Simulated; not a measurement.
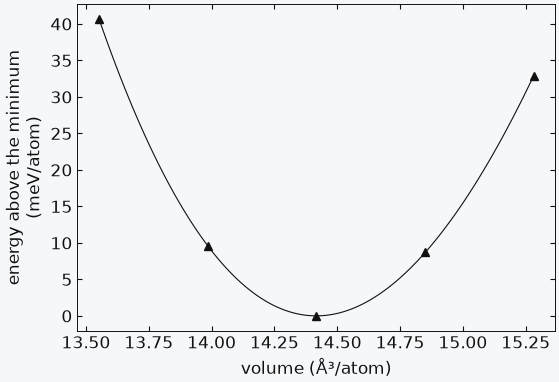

The plot gives the computed energy above the minimum against volume.

Computed with an electronic-structure code: third-order Birch-Murnaghan fit to density functional energies at scaled volumes of the given relaxed cell, shape and atoms relaxed at each volume (as far as symmetry leaves them free); energies count from the fitted minimum; plane waves with PAW datasets, Γ-centred k mesh. Level: r2SCAN, no spin polarisation.

Q: For which of these solids was it computed?
A. MoP, P-6m2 (No. 187)
B. Mg₂Sn, Fm-3m (No. 225)
C. Sb, R-3m (No. 166)

A: A, MoP: energy above the minimum from 0.0 meV/atom to 40.7 meV/atom, V0 14.42 Å³/atom, B0 225 GPa. The others give: Mg₂Sn, energy above the minimum from 0.0 meV/atom to 14.8 meV/atom, V0 25.76 Å³/atom, B0 46 GPa; Sb, energy above the minimum from 0.0 meV/atom to 12.6 meV/atom, V0 31.58 Å³/atom, B0 28.4 GPa.

For Mg₂Sn, limits of the calculation: a crossing between the sampled k points may be missed.

For Sb, limits of the calculation: pressure derivative unusual.

Timing: 15 of the runs behind this (inputs of 2 to 3 atoms) took 6.5 s to 2.2 min of wall time each (median 85 s), on one thread of various Intel Xeon processors. The hosts were shared, so the times are rough. The program was a development build.
